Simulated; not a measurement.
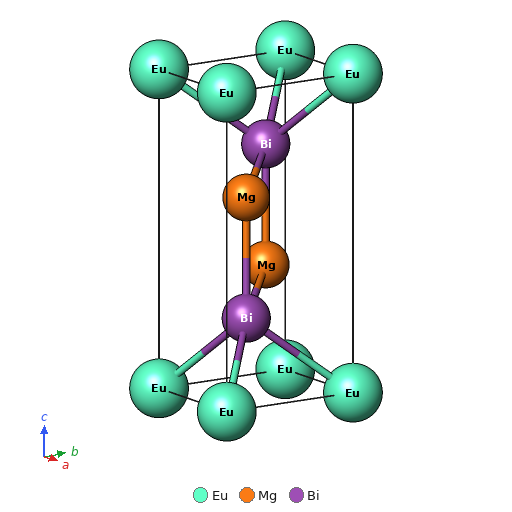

System: EuMg₂Bi₂, space group P-3m1 (No. 164). The picture shows the cell.

Structure:
```xyz
5
Lattice="4.8447 0.0000 0.0000 -2.4223 4.1956 0.0000 0.0000 0.0000 7.9131" Properties=species:S:1:pos:R:3 pbc="T T T"
Eu    0.0000    0.0000    0.0000
Mg    2.4223    1.3985    4.9632
Mg    0.0000    2.7971    2.9499
Bi    2.4223    1.3985    1.9699
Bi    0.0000    2.7971    5.9432
```

Computed with an electronic-structure code: plane-wave density functional theory, PAW datasets, Gaussian smearing 0.05 eV: magnetic starts at the geometry given; energies counted from the first row's state on a like mesh; signs (u up, d down) over the magnetic atoms in order. Level: PBE, collinear spin, no spin-orbit coupling. Hubbard U_eff: Eu 6 eV.

```csv
setting,value
PAW set,soft_2
wave cutoff,420 eV
k mesh of first row,6×6×4
```

Key: 1 = ferromagnetic (signs u); 2 = no spin polarisation; 3 = small parallel starting moments (signs u).

Predict the energy relative to the first start of each magnetic start.

Among these starts the lowest are no. 1 and no. 3, which are equal within what the calculation resolves; no. 2 is 1963 meV/atom higher.

```json
{"magnetic start": "no. 1", "energy relative to the first start (meV/atom)": "0", "largest moment (μB)": "6.963", "pressure (GPa)": "0.00", "gap on the k mesh (eV)": "0.188"}
{"magnetic start": "no. 2", "energy relative to the first start (meV/atom)": "1963", "largest moment (μB)": "0.000", "pressure (GPa)": "-0.58", "gap on the k mesh (eV)": "0.000"}
{"magnetic start": "no. 3", "energy relative to the first start (meV/atom)": "0", "largest moment (μB)": "6.963", "pressure (GPa)": "0.00", "gap on the k mesh (eV)": "0.188"}
```

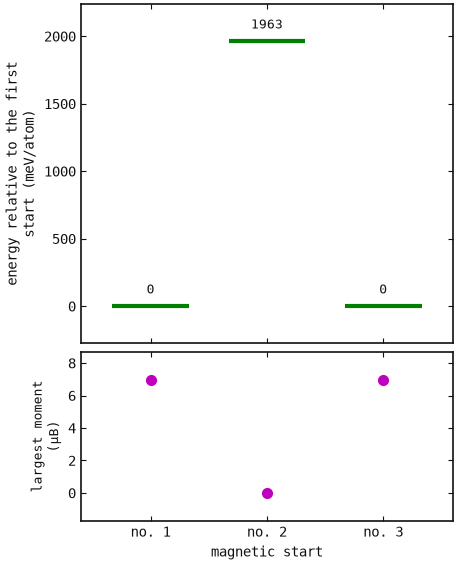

Wall time of the runs with 5 atoms in the input, where recorded: PBE+U single point (2 runs), 5.8 to 12 s each; PBE+U fixed-volume relaxation, 15 s. They ran on 4 threads of Arm Neoverse V2. Launch command: `dft run input.yaml --threads 4 --pin off --max-ram 7168MiB --backend cpu --events-out ev --progress --plain --runs-dir out`. This isn't a like-for-like benchmark. The hosts were shared with other jobs. The program was a development build.
